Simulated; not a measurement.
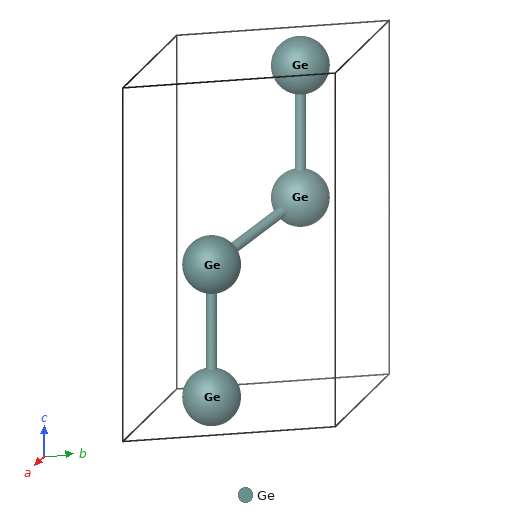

System: Ge, space group P6_3/mmc (No. 194). The picture shows the cell.

The given structure:
```xyz
4
Lattice="3.9956 0.0000 0.0000 -1.9978 3.4603 0.0000 0.0000 0.0000 6.6027" Properties=species:S:1:pos:R:3 pbc="T T T"
Ge    1.9978    1.1534    0.4158
Ge    0.0000    2.3069    3.7172
Ge    1.9978    1.1534    2.8855
Ge    0.0000    2.3069    6.1869
```

Displacement pattern for amplitude 1 (x, y, z for each atom, in the order of the cell):
```tsv
atom	x	y	z
Ge1	-0.71	-0.71	0.00
Ge2	0.71	0.71	0.00
Ge3	0.71	0.71	0.00
Ge4	-0.71	-0.71	0.00
```

Computed with an electronic-structure code: a normal mode of the cell frozen into a crystal at growing amplitude, by plane-wave density functional theory with PAW datasets, free energies less that of the undisturbed cell; scalar-relativistic. Level: r2SCAN, no spin polarisation.

wave cutoff 500 eV; k mesh 12×12×6; occupations Gaussian; smearing width 0.03 eV; k shift (0, 0, 0) (mesh steps); start relaxed.

The points at mode amplitude −0.09, −0.03, 0.06 and 0.12 follow from computed ones by symmetry.

Predict the energy change against mode amplitude. The mode amplitude takes the values −0.120, −0.090, −0.060, −0.030, 0.000, 0.015, 0.030, 0.045, 0.060, 0.075, 0.090, 0.105, 0.120 Å.

The energy rises on both sides of the starting structure, which is therefore the lowest of these points. The energy change is 27.3 meV/cell at mode amplitude −0.120 Å and 27.3 meV/cell at 0.120 Å; the lowest computed point is at mode amplitude 0.000 Å (0.0 meV/cell). The harmonic force constant k (E = k x²/2 near the start) is 3.6 eV/Å². The phonon wavenumber is 57.7 cm⁻¹.

```
mode amplitude, largest move (Å)  energy change (meV/cell)
                          -0.120                      27.3
                          -0.090                      15.1
                          -0.060                       6.6
                          -0.030                       1.6
                           0.000                       0.0
                           0.015                       0.4
                           0.030                       1.6
                           0.045                       3.7
                           0.060                       6.6
                           0.075                      10.4
                           0.090                      15.1
                           0.105                      20.7
                           0.120                      27.3
```

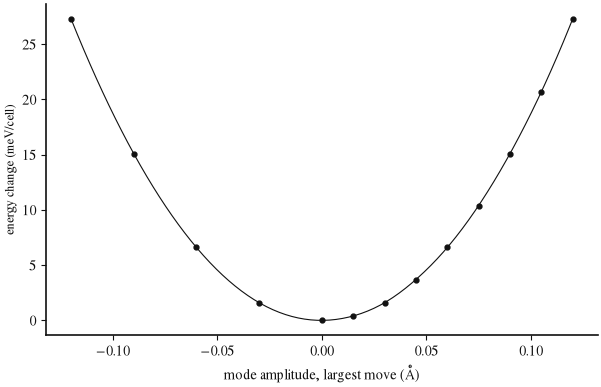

Timing: 9 of the runs behind this (r2SCAN single point; inputs of 4 atoms) took 33 to 52 s of wall time each (median 35 s), on 1 to 2 threads of Arm Neoverse V1 or Intel Xeon 6975P-C (Granite Rapids). Launch command of the longest: `dft run input.yaml --threads 2 --pin off --max-ram 5120MiB --backend cpu --events-out ev --progress --plain --runs-dir out`. The hosts were shared, so the times are rough. The program was a development build.
